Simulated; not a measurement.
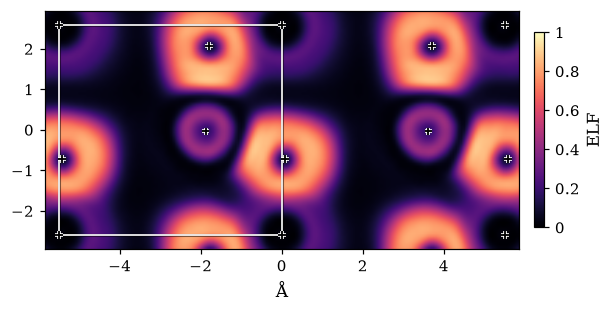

The ELF on a plane through atoms (crosses mark nuclei in the plane).

Theory: DFT PBEsol, scalar-relativistic, plane waves, PAW.

Candidates:
A. MgGeN2, a = 5.50 Å, b = 6.62 Å, c = 5.18 Å, α = 90.00°, β = 90.00°, γ = 90.00°. Space group Pna2₁; a structure from a database of computed crystals, not necessarily the ambient phase.
B. BaH2, a = 4.35 Å, b = 4.35 Å, c = 5.70 Å, α = 90.00°, β = 90.00°, γ = 120.00°. Space group P6₃/mmc; a structure from a database of computed crystals, not necessarily the ambient phase; changed on purpose from its base cell (volume × 0.97, shape and atoms relaxed).
C. TiSb2, a = 6.45 Å, b = 6.45 Å, c = 5.50 Å, α = 90.00°, β = 90.00°, γ = 90.00°. Space group I4/mcm; changed on purpose from its base cell (volume × 0.91, shape and atoms relaxed); computed pressure about 12 GPa in this cell; computed without spin polarisation.

### Which system is this?

Candidate A: MgGeN2 on the (010) plane of the conventional cell, which holds Mg, Ge and N. Ge–N (1.87 Å): the ELF peaks at about 0.85 in the valence shell of N, 0.6 Å from its nucleus, and is about 0.60 at the midpoint. Mg–N (2.08 Å): the ELF peaks at about 0.90 in the valence shell of N, 0.8 Å from its nucleus, and falls to about 0.10 next to Mg; an ionic contact with no shared pair.

Time and hardware: 3 timed runs behind this (inputs of 6 to 16 atoms) took 21 to 83 s of wall time each, on 2 to 4 threads of AMD EPYC (Zen 3) or Intel Xeon at 2.5 GHz (Skylake/Cascade Lake). Launch command of the longest: `dft run input.yaml --threads 2 --pin off --max-ram 5120MiB --backend cpu --events-out ev --progress --plain --runs-dir out`. The hosts were shared, and the program was a development build.
